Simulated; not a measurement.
# Ga2O3: Cu on a Ga site, part 3 of 4

What does Cu on a Ga site do to the electrons of Ga2O3? The defect is relaxed in a supercell and its densities are compared with the perfect crystal's.

DFT PBE, scalar-relativistic, plane waves, PAW. Earlier steps stand in the parts before.

## (4) The neutral defect

Contents of input.yaml:

```yaml
crystal:
  lattice:
    - [0.0, -6.0742, -1.0e-06]
    - [4.721011, 1.51855, 5.630009]
    - [-7.492989, 1.51855, 5.630009]
  atoms:
    - { symbol: Cu, position: [0.1993305375, 0.49782883, 0.3003805252], spin: 0.82 }
    - { symbol: Ga, position: [0.4492105156, 0.9886349722, 0.807609188] }
    - { symbol: Ga, position: [0.6989508252, 0.4924987077, 0.3050838126] }
    - { symbol: Ga, position: [0.9489242582, 0.9873046392, 0.8071010221] }
    - { symbol: Ga, position: [0.0510509913, 0.0110668703, 0.1935662212] }
    - { symbol: Ga, position: [0.3005965041, 0.5111074725, 0.6923232689] }
    - { symbol: Ga, position: [0.5502006097, 0.0087181199, 0.1937699326] }
    - { symbol: Ga, position: [0.8010531543, 0.5097673507, 0.6941023066] }
    - { symbol: Ga, position: [0.0779283477, 0.8175371204, 0.4999931415] }
    - { symbol: Ga, position: [0.3276612536, 0.3144717703, 0.996651068] }
    - { symbol: Ga, position: [0.5820557623, 0.8175423046, 0.5005307022] }
    - { symbol: Ga, position: [0.8280493348, 0.3140098752, 0.9974695199] }
    - { symbol: Ga, position: [0.1708399078, 0.6816931715, 0.0025419813] }
    - { symbol: Ga, position: [0.4209514899, 0.1859360003, 0.5015716437] }
    - { symbol: Ga, position: [0.671306771, 0.6826391997, 0.0028631632] }
    - { symbol: Ga, position: [0.9229041708, 0.1865248695, 0.5012470643] }
    - { symbol: O, position: [0.0262244069, 0.2219790654, 0.8831232559] }
    - { symbol: O, position: [0.5276461087, 0.2229225289, 0.8854971255] }
    - { symbol: O, position: [0.2804264635, 0.7223388029, 0.3940729563], spin: 0.24 }
    - { symbol: O, position: [0.778495772, 0.7256568745, 0.3862378378] }
    - { symbol: O, position: [0.2223558468, 0.2770200034, 0.6140944888] }
    - { symbol: O, position: [0.7229018729, 0.276906965, 0.613550625] }
    - { symbol: O, position: [0.470990109, 0.7737934883, 0.1155254552] }
    - { symbol: O, position: [0.9735401577, 0.7754530705, 0.1153685835] }
    - { symbol: O, position: [0.1361234971, 0.4437136406, 0.1032420907], spin: 0.15 }
    - { symbol: O, position: [0.3910320373, 0.9547683005, 0.6094783542] }
    - { symbol: O, position: [0.6393501738, 0.4518403018, 0.106971578] }
    - { symbol: O, position: [0.8906671576, 0.9537634381, 0.608376223] }
    - { symbol: O, position: [0.1111348009, 0.0472686651, 0.3921381691] }
    - { symbol: O, position: [0.3595618163, 0.5471032127, 0.8911972004] }
    - { symbol: O, position: [0.6088814814, 0.0470891833, 0.3921180472] }
    - { symbol: O, position: [0.8599723291, 0.5471707007, 0.8921340184] }
    - { symbol: O, position: [0.0626429808, 0.6238175946, 0.6311842195] }
    - { symbol: O, position: [0.5648892901, 0.6239804548, 0.6319388539] }
    - { symbol: O, position: [0.3134221996, 0.121575863, 0.1298136332] }
    - { symbol: O, position: [0.8114653952, 0.1205732139, 0.1298379035] }
    - { symbol: O, position: [0.1868255663, 0.8752918858, 0.8703011377] }
    - { symbol: O, position: [0.6866020523, 0.875594603, 0.8705857482] }
    - { symbol: O, position: [0.4385336405, 0.3784082956, 0.3691121734], spin: 0.22 }
    - { symbol: O, position: [0.9340459213, 0.3770929709, 0.3678346041], spin: 0.22 }
magnetization:
  spin_polarized: true
basis:
  ecutwfc: 420
  fft_grid_basis: typed
kpoints:
  mp_grid: { grid: [2, 2, 1] }
hamiltonian:
  xc: pbe
  pseudopotentials: { kind: paw }
scf:
  occupations: { method: gaussian, width: 0.05 }
output:
  forces: true
  stress: false
  eigenvalues: true
  bader: true
  write_density: true
  volumetric_format: npy
  populations: true
```

Command:

```console
$ dft run input.yaml --threads 4 --pin off --max-ram 10240MiB --backend cpu --events-out ev --progress --plain --runs-dir out
```

Output:

```text
Warning: RAYON_NUM_THREADS=4 ignored (pool sized by the plan → 4); use --threads N
Engine: dft, x86_64-unknown-linux-gnu
Pseudopotentials: kind: paw
Pseudopotential: Cu, paw, valence charge 19, recommended cutoff 420 eV (normal), Cu.paw
Pseudopotential: Ga, paw, valence charge 13, recommended cutoff 420 eV (normal), Ga.paw
Pseudopotential: O, paw, valence charge 6, recommended cutoff 420 eV (normal), O.paw
Functional definition: PBE
  parameter kappa = 0.804
  parameter beta = 0.06672455060314922
  exchange = pbe_x(kappa = kappa, mu = beta*pi^2/3)
  correlation = pbe_c(beta = beta)
Crystal: 40 atoms, lattice volume = 417.692 Å³
Basis set: ecut = 420 eV, 8183 PW (Γ), exchange–correlation on 90×108×128 points (8 copies of the dense FFT grid, shifted against one another)
Bands: 220, of which v1, the nominal top of the filled ones, is band 179 counted from 1 (178 counted from 0)
Symmetry: 1 space group operations
Space group: P1 (ITA 1), of the structure as read, at distance tolerance 7.5e-5 Å
Magnetic group: BNS 1.1 (UNI 1), of the structure as read, at distance tolerance 7.5e-5 Å
k-points: 4
Non-local potential: Cu, projectors of the file, l = 0: 3, l = 1: 2, l = 2: 3, l = 3: 1
Non-local potential: Ga, projectors of the file, l = 0: 2, l = 1: 2, l = 2: 3, l = 3: 1
Non-local potential: O, projectors of the file, l = 0: 2, l = 1: 2, l = 2: 1
PAW form: soft (Blöchl's): semilocal exchange-correlation on the pseudo side does not see the compensation charge
PAW one-centre angular grid: Cu, 590 points (default); XC on 64 Gauss nodes
PAW one-centre angular grid: Ga, 590 points (default); XC on 64 Gauss nodes
PAW one-centre angular grid: O, 110 points (default); XC on 64 Gauss nodes
Initial density: superposition of atomic densities (chi_scale 0.1, normalization cell, long waves kept (reshape's long-wave potential 0.08 eV rms))
Starting moments: Σ|m| = 1.65 μB on 5 of 40 sites
Initial wavefunctions: pseudopotential atomic-orbital guess
Functional: x = pbe(κ = 0.804, μ = 0.2195149727645171), c = pbe(β = 0.06672455060314922)
SCF iter   1: F=—  HF=-77005.348336 eV  |F-HF|=—  |Δ(HF+E_count)|=         —  Δρ=5.55e-2 (↑5.44e-2 ↓5.55e-2)  dr2=2.54e1  dr2_m=2.49e-1  M=1.998 μB ∫|m|=2.025 μB  β_m=1.00  ethr=3.10e-3  ⟨swp⟩=5.5  Hψ=5965  notcnv=0  defer=51
preconditioner: auto → Kerker (q_TF=auto, 2.659 Å⁻¹)  [metal: Δε(μ)=0.055 eV  Ē_g=18.471 eV  σ=0.050 eV  W_gap=0.48  n_scr=128 (ndim 8)  ℏωp=34.0 eV  f_vac=0.000  D(μ)=9.85/eV (n_scr^D=56)]
spin=Collinear: Kerker preconditioning applied to the charge; magnetization (m = ρ↑ − ρ↓) channel mixes plain (no charge-response kernel on spin).
SCF iter   2: F=—  HF=-77000.812851 eV  |F-HF|=—  |Δ(HF+E_count)|=    4.54e0  Δρ=3.67e-2 (↑3.67e-2 ↓3.63e-2)  dr2=1.16e1  dr2_m=1.69e-2  M=2.000 μB ∫|m|=2.052 μB  β_m=0.30  ethr=3.10e-3  ⟨swp⟩=3.0  Hψ=3372  notcnv=0  defer=269
preconditioner: auto → Resta (q_TF=auto, 2.659 Å⁻¹)  ε∞=4.5  [insulator: Δε(μ)=0.074 eV  Ē_g=18.144 eV  σ=0.050 eV  W_gap=0.58  n_scr=128 (ndim 8)  ℏωp=34.0 eV  f_vac=0.000  D(μ)=8.32/eV (n_scr^D=48)  ε∞_Penn≈4.5]
spin=Collinear: Resta preconditioning applied to the charge; magnetization (m = ρ↑ − ρ↓) channel mixes plain (no charge-response kernel on spin).
SCF iter   3: F=—  HF=-76997.403334 eV  |F-HF|=—  |Δ(HF+E_count)|=    3.41e0  Δρ=1.31e-2 (↑1.13e-2 ↓1.31e-2)  dr2=1.66e0  dr2_m=1.32e-2  M=2.000 μB ∫|m|=2.062 μB  β_m=0.30  ethr=3.10e-3  ⟨swp⟩=2.0  Hψ=2758  notcnv=0  defer=269
SCF iter   4: F=—  HF=-76997.122188 eV  |F-HF|=—  |Δ(HF+E_count)|=   2.81e-1  Δρ=1.02e-2 (↑6.88e-3 ↓1.02e-2)  dr2=6.17e-1  dr2_m=6.44e-2  M=2.000 μB ∫|m|=2.062 μB  β_m=0.30  ethr=4.64e-4  ⟨swp⟩=2.2  Hψ=2435  notcnv=0  defer=269
SCF iter   5: F=—  HF=-76997.144404 eV  |F-HF|=—  |Δ(HF+E_count)|=   2.22e-2  Δρ=3.53e-3 (↑3.46e-3 ↓3.53e-3)  dr2=8.53e-2  dr2_m=4.27e-3  M=2.000 μB ∫|m|=2.069 μB  β_m=0.30  ethr=1.72e-4  ⟨swp⟩=2.0  Hψ=2866  notcnv=0  defer=269
SCF iter   6: F=—  HF=-76997.178807 eV  |F-HF|=—  |Δ(HF+E_count)|=   3.44e-2  Δρ=3.26e-3 (↑2.76e-3 ↓3.26e-3)  dr2=5.46e-2  dr2_m=5.53e-3  M=2.000 μB ∫|m|=2.073 μB  β_m=0.30  ethr=2.38e-5  ⟨swp⟩=2.0  Hψ=2618  notcnv=0  defer=269
Mixer restart at iter 6: flushing history
spin-set hold released at iteration 6 (site moments contracting): the magnetisation degrees of freedom join the quasi-Newton model from the next iteration; the mixer history was flushed
SCF iter   7: F=—  HF=-76997.193634 eV  |F-HF|=—  |Δ(HF+E_count)|=   1.48e-2  Δρ=2.24e-3 (↑2.19e-3 ↓2.24e-3)  dr2=3.15e-2  dr2_m=1.40e-3  M=2.000 μB ∫|m|=2.077 μB  β_m=0.61  ethr=1.52e-5  ⟨swp⟩=1.5  Hψ=1499  notcnv=0  defer=269
SCF iter   8: F=—  HF=-76997.227643 eV  |F-HF|=—  |Δ(HF+E_count)|=   3.40e-2  Δρ=4.85e-3 (↑1.00e-3 ↓4.85e-3)  dr2=1.06e-1  dr2_m=1.53e-2  M=2.000 μB ∫|m|=2.085 μB  β_m=0.42  ethr=8.80e-6  ⟨swp⟩=2.0  Hψ=2980  notcnv=0  defer=269  recentre
SCF iter   9: F=—  HF=-76997.216502 eV  |F-HF|=—  |Δ(HF+E_count)|=   1.11e-2  Δρ=5.49e-4 (↑3.54e-4 ↓5.49e-4)  dr2=2.07e-3  dr2_m=1.72e-4  M=2.000 μB ∫|m|=2.088 μB  β_m=0.46  ethr=8.80e-6  ⟨swp⟩=2.0  Hψ=3328  notcnv=0  defer=269
SCF iter  10: F=—  HF=-76997.217559 eV  |F-HF|=—  |Δ(HF+E_count)|=   1.06e-3  Δρ=2.12e-4 (↑1.61e-4 ↓2.12e-4)  dr2=3.92e-4  dr2_m=4.53e-5  M=2.000 μB ∫|m|=2.090 μB  β_m=0.71  ethr=5.79e-7  ⟨swp⟩=2.0  Hψ=2987  notcnv=0  defer=269
SCF iter  11: F=—  HF=-76997.218123 eV  |F-HF|=—  |Δ(HF+E_count)|=   5.64e-4  Δρ=3.08e-4 (↑9.33e-5 ↓3.08e-4)  dr2=4.68e-4  dr2_m=6.02e-5  M=2.000 μB ∫|m|=2.091 μB  β_m=0.73  ethr=1.09e-7  ⟨swp⟩=2.0  Hψ=2925  notcnv=0  defer=269
SCF iter  12: F=—  HF=-76997.218154 eV  |F-HF|=—  |Δ(HF+E_count)|=   3.09e-5  Δρ=6.20e-5 (↑3.29e-5 ↓6.20e-5)  dr2=3.09e-5  dr2_m=1.06e-6  M=2.000 μB ∫|m|=2.091 μB  β_m=0.73  ethr=1.09e-7  ⟨swp⟩=2.0  Hψ=2101  notcnv=0  defer=269
SCF iter  13: F=—  HF=-76997.217683 eV  |F-HF|=—  |Δ(HF+E_count)|=   4.71e-4  Δρ=5.59e-5 (↑9.55e-6 ↓5.59e-5)  dr2=1.29e-5  dr2_m=2.50e-6  M=2.000 μB ∫|m|=2.091 μB  β_m=0.84  ethr=8.62e-9  ⟨swp⟩=2.0  Hψ=2963  notcnv=0  defer=269
SCF iter  14: F=—  HF=-76997.217683 eV  |F-HF|=—  |Δ(HF+E_count)|=   8.55e-7  Δρ=5.30e-5 (↑1.11e-5 ↓5.30e-5)  dr2=1.32e-5  dr2_m=1.88e-6  M=2.000 μB ∫|m|=2.091 μB  β_m=0.72  ethr=3.61e-9  ⟨swp⟩=2.0  Hψ=2459  notcnv=0  defer=269
SCF iter  15: F=—  HF=-76997.217682 eV  |F-HF|=—  |Δ(HF+E_count)|=   1.30e-6  Δρ=1.02e-5 (↑4.26e-6 ↓1.02e-5)  dr2=6.42e-7  dr2_m=5.76e-8  M=2.000 μB ∫|m|=2.091 μB  β_m=0.57  ethr=3.61e-9  ⟨swp⟩=2.0  Hψ=2044  notcnv=0  defer=269
SCF iter  16: F=—  HF=-76997.217682 eV  |F-HF|=—  |Δ(HF+E_count)|=   6.46e-8  Δρ=4.19e-6 (↑1.83e-6 ↓4.19e-6)  dr2=1.19e-7  dr2_m=8.74e-9  M=2.000 μB ∫|m|=2.091 μB  β_m=0.49  ethr=1.79e-10  ⟨swp⟩=2.0  Hψ=2841  notcnv=0  defer=269
SCF iter  17: F=-76997.217682 eV  HF=-76997.217682 eV  |F-HF|=1.30e-8  |Δ(HF+E_count)|=   7.64e-9  Δρ=2.14e-6 (↑5.93e-7 ↓2.14e-6)  dr2=2.22e-8  dr2_m=3.21e-9  M=2.000 μB ∫|m|=2.091 μB  ethr=2.79e-11  ⟨swp⟩=11.4  Hψ=8144  notcnv=0
SCF 1 converged in 17 iterations: F = -76997.217682 eV  dr2 = 2.22e-8
SCF converged after 17 iterations
Magnetization: 2.0000 μB (180.0000 up, 178.0000 down)
Absolute magnetization: 2.0909 μB (∫|ρ↑−ρ↓|, with the PAW one-centre terms)
Spin contamination: 0.0033 ħ² per cell (⟨S²⟩ above its minimum at these occupations)
Per-site moments (μB) at R_I (Å): [(0.8204852504851715, 0.7535973605410675), (0.00023684067463478937, 0.7563449881199116), (0.0027348285827320934, 0.7577164922613021), (0.0003419677422068723, 0.7549453354732351), (0.0001326691035833106, 0.7584263787394723), (0.0002779764425416074, 0.7562480207065393), (5.460658872849215e-5, 0.7583578062093237), (0.00039313098300549834, 0.7560448755609629), (0.000940109379283616, 0.7961023129073379), (0.0003786020150486898, 0.7993664468131948), (0.0006969088360603561, 0.796311848201246), (0.0001997231298178895, 0.7985358333498613), (0.0010863516263056555, 0.7985730185647842), (0.0014835560682730268, 0.7965516245701247), (-5.455407361693521e-5, 0.7971693721126916), (0.0017063016613019142, 0.7946783289348338), (0.015283091622661364, 0.7549453354732351), (0.0017994052896146855, 0.7563449881199116), (0.23865822017600313, 0.7535973605410675), (0.004631877214618848, 0.7577164922613021), (0.005138490995355062, 0.7562480207065393), (0.024852638188199522, 0.7560448755609629), (0.003417242937136807, 0.7585994138249755), (0.004045673690149759, 0.7604531195914033), (0.1515410444749848, 0.7709979709707084), (0.010729086124435754, 0.7673911447098979), (0.0013503832214114661, 0.7692497701314963), (0.0020625831666027457, 0.769588645088846), (0.009858573729100666, 0.7696886691632951), (0.01127798285591029, 0.7707812905425669), (0.023148222081004574, 0.7694412156585791), (0.011462145634471727, 0.7679486454530521), (0.008666101465865977, 0.7590974167886478), (0.009935331146953818, 0.7590281446826117), (0.006629510362983481, 0.7591247417298919), (0.00636099156790583, 0.7583578062093237), (0.00281422633061267, 0.7592906563495033), (0.002027446390404259, 0.7595801210364117), (0.2160873648652146, 0.758820147441713), (0.21614782501023075, 0.7597324615343789)]
Free energy (F): -76997.217682 eV
Harris-Foulkes:  -76997.217682 eV  (|F-HF|=1.30e-8)
Internal energy: -76997.207922 eV  (E = F + TS)
E sigma→0 (E₀):  -76997.212802 eV
Entropy (-TS):   -0.009760 eV (-0.244 meV/atom)
Fermi energy:    8.824421 eV
--- Per-component energies (eV) ---
  E_band       = -832.514924
  E_kinetic    = 6263.085682
  E_local      = -39562.914784  (includes V_loc(G=0)·N_el)
  E_nonlocal   = 8035.529176
  E_hartree    = 17675.536446
  E_xc         = -2872.490024
  E_vxc        = -3220.854910  (∫ρ·V_xc dr)
  E_paw        = -35424.365170  (= ΣΔE_a)
  E_vpaw       = -7698.501269  (= ΣTr[D̂ρ^β])
  E_aug_tail   = 0.057895  (compensation charges beyond the density's cutoff)
  E_ewald      = -31111.647144
  E_smearing   = -0.009760  (= −TS)
  E_closure    = 0.000000  (closes the sum)
  Σ components = -76997.217682   (vs F -76997.217682, Δ=0.00e0)
--- Forces (eV/Å), atoms counted from 1 ---
  atom   1  Cu     0.00144629    -0.00120589     0.00887599
  atom   2  Ga     0.00227282     0.00025567    -0.00668299
  atom   3  Ga     0.00178760    -0.00836209     0.00175405
  atom   4  Ga     0.00516758     0.00056947    -0.00099073
  atom   5  Ga    -0.00163071    -0.00634013    -0.00238914
  atom   6  Ga     0.00416765    -0.00019784     0.00085131
  atom   7  Ga    -0.00169346     0.00732430    -0.00087730
  atom   8  Ga     0.00256511    -0.00123094    -0.00219295
  atom   9  Ga     0.01211329     0.00567900    -0.01161298
  atom  10  Ga    -0.02040048     0.00445826     0.01529331
  atom  11  Ga     0.01234141    -0.00470948    -0.01062079
  atom  12  Ga    -0.00982124    -0.00493532     0.01694834
  atom  13  Ga    -0.01346272     0.00061322     0.01632360
  atom  14  Ga     0.01058394    -0.00510233    -0.01460121
  atom  15  Ga    -0.01428944    -0.00075537     0.01675550
  atom  16  Ga     0.00851854     0.00523684    -0.01655666
  atom  17  O      0.00714895     0.00066549    -0.00705027
  atom  18  O      0.00680406     0.00201791    -0.00394991
  atom  19  O      0.00348960    -0.00111937     0.00465662
  atom  20  O     -0.00500806    -0.00671250     0.00444617
  atom  21  O     -0.00686787    -0.00015676     0.00383165
  atom  22  O     -0.00625876    -0.00139909     0.00514170
  atom  23  O      0.00586048    -0.00030078    -0.00861444
  atom  24  O      0.00453193     0.00499459    -0.00699427
  atom  25  O      0.00645361     0.01035897    -0.00353300
  atom  26  O     -0.00436692     0.00086993     0.00487449
  atom  27  O      0.00613626    -0.00292558    -0.00759137
  atom  28  O     -0.00636420     0.00214058     0.00337884
  atom  29  O     -0.00272489     0.00380595     0.00541931
  atom  30  O      0.00025177    -0.00190285    -0.00405430
  atom  31  O     -0.00474889    -0.00272642     0.00473007
  atom  32  O      0.00404042    -0.00006585    -0.00214896
  atom  33  O     -0.00747734     0.00366491     0.00252099
  atom  34  O     -0.00805962    -0.00105502     0.00387478
  atom  35  O      0.00921083    -0.00307859    -0.00358144
  atom  36  O      0.00777241    -0.00015531    -0.00228175
  atom  37  O      0.00065438    -0.00238597    -0.00239817
  atom  38  O      0.00294298    -0.00040567    -0.00173873
  atom  39  O     -0.00715708     0.00357600     0.00131250
  atom  40  O     -0.00591890     0.00099611    -0.00052745
  max |Σ_I F_I| component: 1.13e-5 eV/Å
--- Band table (eV; the first three rows and the last of 8) ---
[... 4 lines left out ...]
--- Löwdin populations: 40 sites ---
  site symbol       q [e]    m [muB]
     0     Cu     17.6117     0.7658
     1     Ga     11.9498    -0.0003
     2     Ga     11.9914    -0.0135
     3     Ga     11.9503    -0.0004
     4     Ga     11.9536    -0.0012
     5     Ga     11.9531    -0.0017
     6     Ga     11.9523    -0.0016
     7     Ga     11.9492    -0.0018
     8     Ga     11.9823    -0.0044
     9     Ga     11.9801    -0.0029
    10     Ga     11.9829    -0.0052
    11     Ga     11.9800    -0.0032
    12     Ga     11.9927    -0.0020
    13     Ga     11.9809    -0.0039
    14     Ga     11.9761    -0.0008
    15     Ga     11.9793    -0.0038
    16      O      6.6542     0.0179
    17      O      6.6565     0.0021
    18      O      6.6872     0.3133
    19      O      6.6596     0.0058
    20      O      6.6551     0.0064
    21      O      6.6482     0.0302
    22      O      6.6606     0.0040
    23      O      6.6624     0.0048
    24      O      6.6862     0.1980
    25      O      6.6332     0.0124
    26      O      6.6351     0.0018
    27      O      6.6339     0.0024
    28      O      6.6311     0.0111
    29      O      6.6324     0.0130
    30      O      6.6279     0.0262
    31      O      6.6315     0.0131
    32      O      6.6496     0.0102
    33      O      6.6493     0.0115
    34      O      6.6501     0.0078
    35      O      6.6500     0.0075
    36      O      6.6519     0.0033
    37      O      6.6504     0.0024
    38      O      6.6822     0.2809
    39      O      6.6824     0.2801
  spilling = 0.003278 (of n_electrons = 358.000000)
--- Bader charges: 40 sites ---
  site symbol  charge [e]  shift [e]    m [muB]
     0     Cu      1.2585     0.0089     0.8657
     1     Ga      1.8622     0.0147     0.0002
     2     Ga      1.8570     0.0147    -0.0018
     3     Ga      1.8618     0.0148     0.0004
     4     Ga      1.8645     0.0146    -0.0001
     5     Ga      1.8664     0.0147    -0.0002
     6     Ga      1.8625     0.0146    -0.0005
     7     Ga      1.8638     0.0148    -0.0004
     8     Ga      1.9318     0.0117     0.0004
     9     Ga      1.9321     0.0116    -0.0001
    10     Ga      1.9314     0.0117    -0.0001
    11     Ga      1.9324     0.0117    -0.0004
    12     Ga      1.9282     0.0113     0.0014
    13     Ga      1.9294     0.0115     0.0017
    14     Ga      1.9312     0.0114    -0.0002
    15     Ga      1.9277     0.0114     0.0019
    16      O     -1.2527     0.0085     0.0174
    17      O     -1.2578     0.0087     0.0020
    18      O     -1.1069     0.0078     0.2817
    19      O     -1.2561     0.0086     0.0046
    20      O     -1.2533     0.0087     0.0056
    21      O     -1.2465     0.0086     0.0283
    22      O     -1.2572     0.0085     0.0039
    23      O     -1.2578     0.0084     0.0047
    24      O     -1.1698     0.0070     0.1732
    25      O     -1.2627     0.0075     0.0121
    26      O     -1.2640     0.0077     0.0010
    27      O     -1.2662     0.0077     0.0022
    28      O     -1.2606     0.0076     0.0108
    29      O     -1.2631     0.0075     0.0125
    30      O     -1.2572     0.0074     0.0255
    31      O     -1.2627     0.0076     0.0127
    32      O     -1.2632     0.0100     0.0093
    33      O     -1.2625     0.0100     0.0107
    34      O     -1.2630     0.0099     0.0072
    35      O     -1.2632     0.0099     0.0068
    36      O     -1.2670     0.0099     0.0031
    37      O     -1.2670     0.0099     0.0023
    38      O     -1.1300     0.0083     0.2475
    39      O     -1.1306     0.0083     0.2469
  estimated error of the sums over rays = 5.3e-4 e
```

Wall time 3 min (4 threads of Intel Xeon Platinum 8259CL at 2.50GHz (Skylake/Cascade Lake), shared host); peak memory 2.1 GiB.

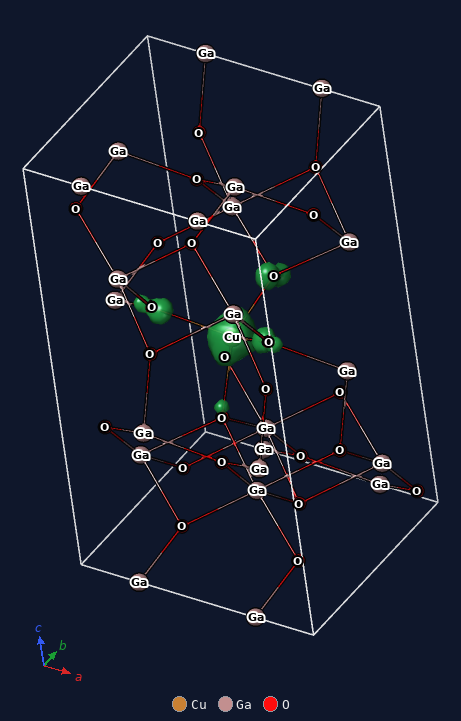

Spin density (up less down): green surfaces at +0.3 (nothing reaches −0.3) e/Å³, in the supercell (defect at the centre) seen at an oblique angle.

*What does the spin density show?*

- The supercell carries 2.0 μB.
- The unpaired spin is localised: about 90 % lies on the atoms within 3.2 Å of the site, which are 15 % of all atoms; mostly on the Cu atom at the site (45 %), three O atoms 1.9 Å from the site (40 % together) and one O atom 1.9 Å from the site (10 %).

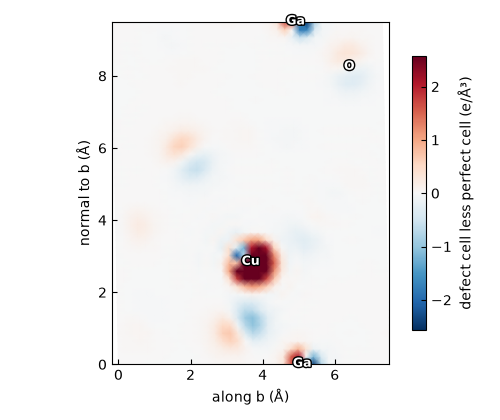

Density of the defect cell less that of the perfect one in a lattice plane of the grid's cell (edges 7.50 and 9.49 Å, at 0.187 of the third edge), which holds Cu and Ga and O; moved atoms show as pairs of gain and loss.

[end of part 3 of 4]
